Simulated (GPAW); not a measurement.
# NbRu (C2/m) in GPAW: equation of state

How stiff is NbRu in PBEsol, and what volume does it want? The cell is scaled to several volumes.

Program: GPAW 26.7.0. These are calculated values, not measurements. Logs are shortened: lines on timing, memory, paths and dates and some standing lists are left out, and cuts for length are marked. The log counts tension as positive stress, the text compression.

### 1 Starting point

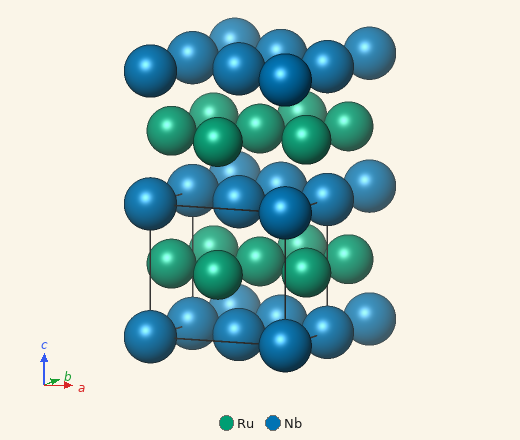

The structure, seen slightly off an axis (ruthenium teal, niobium blue).

The cell comes from a database or a generator and needn't be the stable form of this composition.

### 2 Equation of state, PBEsol

File run.py:

```python
from ase import Atoms
from ase.eos import EquationOfState
from ase.io import Trajectory
from ase.units import GPa
from ase.parallel import parprint
from gpaw import GPAW, PW, setup_paths

setup_paths.insert(0, '.')

atoms = Atoms(['Ru', 'Nb'],
              cell=[[2.328933252, -1.637125, 0.0],
                    [2.328933252, 1.637125, 0.0],
                    [-0.0144865691, 0.0, 4.2370870204]],
              scaled_positions=[[0.5, 0.5, 0.5],
                                [0.0, 0.0, 0.0]],
              pbc=True)

traj = Trajectory('eos.traj', 'w')
volumes, energies = [], []
for x in [0.94, 0.96, 0.98, 1.0, 1.02, 1.04, 1.06]:
    a = atoms.copy()
    a.set_cell(atoms.cell * x**(1 / 3), scale_atoms=True)
    calc = GPAW(mode=PW(600),
                xc='PBEsol',
                kpts={'size': (10, 10, 6), 'gamma': True},
                occupations={'name': 'fermi-dirac', 'width': 0.05},
                nbands=28,
                convergence={'density': 1e-05, 'energy': 1e-05},
                maxiter=150,
                txt=f'eos-{x:.2f}.txt')
    a.calc = calc
    energies.append(a.get_potential_energy(force_consistent=True))
    volumes.append(a.get_volume())
    p = -a.get_stress()[:3].mean() / GPa
    calc.write(f'eos-{x:.2f}.gpw')
    traj.write(a)
    parprint(f'{x:.2f} {volumes[-1]:10.4f} A^3 {energies[-1]:14.6f} eV {p:9.3f} GPa', flush=True)

v0, e0, B = EquationOfState(volumes, energies, eos='birchmurnaghan').fit()
parprint(f'V0 = {v0:.4f} A^3, E0 = {e0:.6f} eV, B0 = {B / GPa:.2f} GPa')
```

Potentials or basis: PAW data sets generated in the run's folder for this functional, pw.

Run with:

```sh
$ gpaw-setup -f PBEsol Nb Ru
$ OMP_NUM_THREADS=1 mpirun -n 4 gpaw python run.py
```

What it wrote:

```text
__  _  _
 | _ |_)|_||  |
 |__||  | ||/\| - 26.7.0

Input parameters:
  mode=PW(ecut=600.0),
  convergence={'density': 1e-05, 'energy': 1e-05},
  kpts=MonkhorstPack(size=(10, 10, 6), gamma=True),
  maxiter=150,
  nbands=28,
  occupations=Occupations(name='fermi-dirac', width=0.05),
  xc=XC(name='PBEsol')

Diagonalizing LCAO Hamiltonian
Converting LCAO to pw mode

            Ru

       Nb

Atoms  # Å, Bohr magnetons
|   | symbol |        x |        y |        z |    initial magnetic moments |
|---|--------|----------|----------|----------|-----------------------------|
| 0 |     Ru | 2.274295 | 0.000000 | 2.075296 | ( 0.0000,  0.0000,  0.0000) |
| 1 |     Nb | 0.000000 | 0.000000 | 0.000000 | ( 0.0000,  0.0000,  0.0000) |

Unit cell  # Å
| periodic |         x |         y |        z |  lengths |    angles |
|----------|-----------|-----------|----------|----------|-----------|
|      yes |  2.281391 | -1.603705 | 0.000000 | 2.788658 | 90.160259 |
|      yes |  2.281391 |  1.603705 | 0.000000 | 2.788658 | 90.160259 |
|      yes | -0.014191 |  0.000000 | 4.150592 | 4.150616 | 70.210647 |

Number of symmetries: 4
Symmetry operations  # r_c * U_cc + t_c -> r_c
|   | kind |            matrix            |
|---|------|------------------------------|
| 0 |  E   |  1, 0, 0,  0, 1, 0,  0, 0, 1 |
| 1 |  σ   |  0, 1, 0,  1, 0, 0,  0, 0, 1 |
| 2 |  C2  |  0,-1, 0, -1, 0, 0,  0, 0,-1 |
| 3 |  i   | -1, 0, 0,  0,-1, 0,  0, 0,-1 |

BZ-sampling:
  Number of BZ points: 600
  Number of IBZ points: 172

  Monkhorst-Pack size: [10, 10, 6]
  Monkhorst-Pack shift: [0.05, 0.05, 0.08333333333333333]

K-points  # in reciprocal-cell coordinates
|     |                                coordinates |     weight |
|-----|--------------------------------------------|------------|
|   0 | (  0.00000000,   0.00000000,   0.00000000) | 0.00166667 |
|   1 | (  0.00000000,   0.00000000,   0.16666667) | 0.00333333 |
|   2 | (  0.00000000,   0.00000000,   0.33333333) | 0.00333333 |
|   3 | (  0.00000000,   0.00000000,   0.50000000) | 0.00166667 |
|   4 | (  0.10000000,  -0.10000000,   0.00000000) | 0.00333333 |
|   5 | (  0.10000000,  -0.10000000,   0.16666667) | 0.00666667 |
|   6 | (  0.10000000,  -0.10000000,   0.33333333) | 0.00666667 |
|   7 | (  0.10000000,  -0.10000000,   0.50000000) | 0.00333333 |
|   8 | (  0.10000000,   0.00000000,  -0.33333333) | 0.00666667 |
|   9 | (  0.10000000,   0.00000000,  -0.16666667) | 0.00666667 |
| ... |                                            |            |
| 171 | (  0.50000000,   0.50000000,   0.50000000) | 0.00166667 |

Plane wave coefficients: 1032
Cutoff: 600.0 eV

Spin-components: 1 (collinear spins)
Bands:           28
Projectors:      12
Spin-degeneracy: 2
Datatype:        complex128

Parallelization:
  kpt:    4
  domain: 1
  band:   1

Density:
  Valence electrons: 29.0
  Components: 1
  Grid points: [16 16 24]
  Charge: 0.0  # |e|

Potential:
  Grid points: [16 16 24]

species:
  Ru:
    name:    Ruthenium
    Z:       44.0
    valence: 16
    core:    28
    charge:  0.0  # [|e|]
    compensation charges:
      type: gauss
      rc: 0.39  # [Å]
      lmax: 2
    cutoffs:
      filter: 2.16  # [Å]
      core: 1.30  # [Å]
    projectors
    | kind |    occ | energy [eV] | rcut [Å] |
    |------|--------|-------------|----------|
    |   4s |  2.000 |     -76.260 |    1.281 |
    |   5s |  1.000 |      -4.265 |    1.281 |
    |   4p |  6.000 |     -46.387 |    1.286 |
    |   5p |  0.000 |      -0.866 |    1.286 |
    |   4d |  7.000 |      -5.218 |    1.254 |
    |    d |        |      21.994 |    1.254 |

    Using partial waves for Ru as LCAO basis

  Nb:
    name:    Niobium
    Z:       41.0
    valence: 13
    core:    28
    charge:  0.0  # [|e|]
    compensation charges:
      type: gauss
      rc: 0.40  # [Å]
      lmax: 2
    cutoffs:
      filter: 2.35  # [Å]
      core: 1.51  # [Å]
    projectors
    | kind |    occ | energy [eV] | rcut [Å] |
    |------|--------|-------------|----------|
    |   4s |  2.000 |     -58.318 |    1.323 |
    |   5s |  1.000 |      -4.011 |    1.323 |
    |   4p |  6.000 |     -34.497 |    1.323 |
    |   5p |  0.000 |      -1.086 |    1.323 |
    |   4d |  4.000 |      -3.056 |    1.244 |
    |    d |        |      24.155 |    1.244 |

    Using partial waves for Nb as LCAO basis

Reference energy: -227030.650744  # eV

eigensolver:
  PPCG
  Converge bands: occupied
  niter=2

density mixing:
  MSR1-Mixer
  Pratt-step length: 0.05
  Maximum mixing coefficient: 0.75
  Old densities: 10
  SVD Regularization: 0.005
  Good broyden scale: 1.0
  Trust region scale: 1.0
  Backstep threshold: 4.0
  History deletion threshold: 6.0
  Fourier metric: weight=20.0, sigma=0.015

occupation numbers:
  Fermi-Dirac:
    width: 0.0500  # eV

poisson solver:
  ecut: 4800.0  # eV

xc functional:
  name: PBEsol with 2 nearest neighbor stencil

convergence criteria:
[... 6 lines left out ...]
|iter     | |      energy | eigst |  dens |
|---------|-|-------------|-------|-------|
|iter:   1| |  -23.053750 | +0.17 |       |
|iter:   2| |  -22.750011 | -2.57 | -1.04 |
|iter:   3| |  -21.999698 | -1.73 | -1.09 |
|iter:   4| |  -21.612498 | -2.23 | -1.28 |
|iter:   5| |  -21.602549 | -3.76 | -1.96 |
|iter:   6| |  -21.601462 | -4.18 | -2.25 |
|iter:   7| |  -21.601428 | -5.54 | -3.01 |
|iter:   8| |  -21.601431c| -7.28 | -3.92 |
|iter:   9| |  -21.601433c| -7.98c| -4.20 |
|iter:  10| |  -21.601433c| -8.55c| -5.05c|

Converged in 10 steps
Energy contributions relative to reference atoms: (reference = -227030.650744)

Energy contributions:
  Kinetic:          -0.551448
  Coulomb:          -6.541697
  Zero:             -0.309460
  External:          0.000000
  Xc:              -14.190142
  Entropy:          -0.017370
  Spinorbit:         0.000000
  ----------------------------
  Free energy:     -21.610118
  Extrapolated:    -21.601433

dipole moment: (-16.681108, -0.000000, -15.221521)  # |e|*Ang

Fermi level: 13.012
Eigenvalues  # (at kpt = [0.000, 0.000, 0.000])
| band index |      eig [eV] | occ [0-2] |
|------------|---------------|-----------|
|          0 |       -59.629 |     2.000 |
|        ... |               |           |
|          7 |       -17.206 |     2.000 |
|          8 |         5.770 |     2.000 |
|          9 |         7.455 |     2.000 |
|         10 |         9.190 |     2.000 |
|         11 |        10.349 |     2.000 |
|         12 |        11.280 |     2.000 |
|         13 |        12.331 |     2.000 |
|         14 |        12.770 |     1.984 |
|         15 |        13.796 |     0.000 |
|         16 |        15.832 |     0.000 |
|         17 |        15.985 |     0.000 |
|         18 |        16.204 |     0.000 |
|         19 |        18.492 |     0.000 |
|         20 |        24.588 |     0.000 |
|         21 |        26.208 |     0.000 |
|         22 |        28.273 |     0.000 |
|        ... |               |           |
|         27 |        37.794 |     0.000 |

No gap
No difference between direct/indirect transitions

Stress tensor  # eV/Ang^3
|         x |         y |         z |
|-----------|-----------|-----------|
| -0.009553 |  0.000000 | -0.001578 |
|  0.000000 | -0.025079 |  0.000000 |
| -0.001578 |  0.000000 | -0.030218 |

# Writing to eos-0.94.gpw (mode='')
```

Wall time 3.3 min (4 MPI ranks of Arm Neoverse V1, shared host); peak memory 0.3 GiB.

What came out:

- Equilibrium volume: 15.40 Å³/atom
- Bulk modulus at fixed shape and positions: 248 GPa
- Pressure derivative of the bulk modulus: 4.4

Energy against volume, from the lowest point:
```tsv
volume (Å³/atom)	energy (meV/atom)
15.186	1.89
15.509	0.00
15.832	8.22
16.155	25.50
16.478	50.87
16.801	83.48
17.124	122.54
```

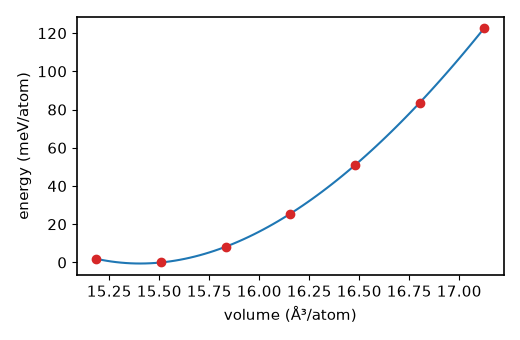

E(V) and its fit.

Caveat: the cell was scaled at fixed shape and fractional positions, which overstates the stiffness of a crystal with free parameters, most of all of layers and chains.
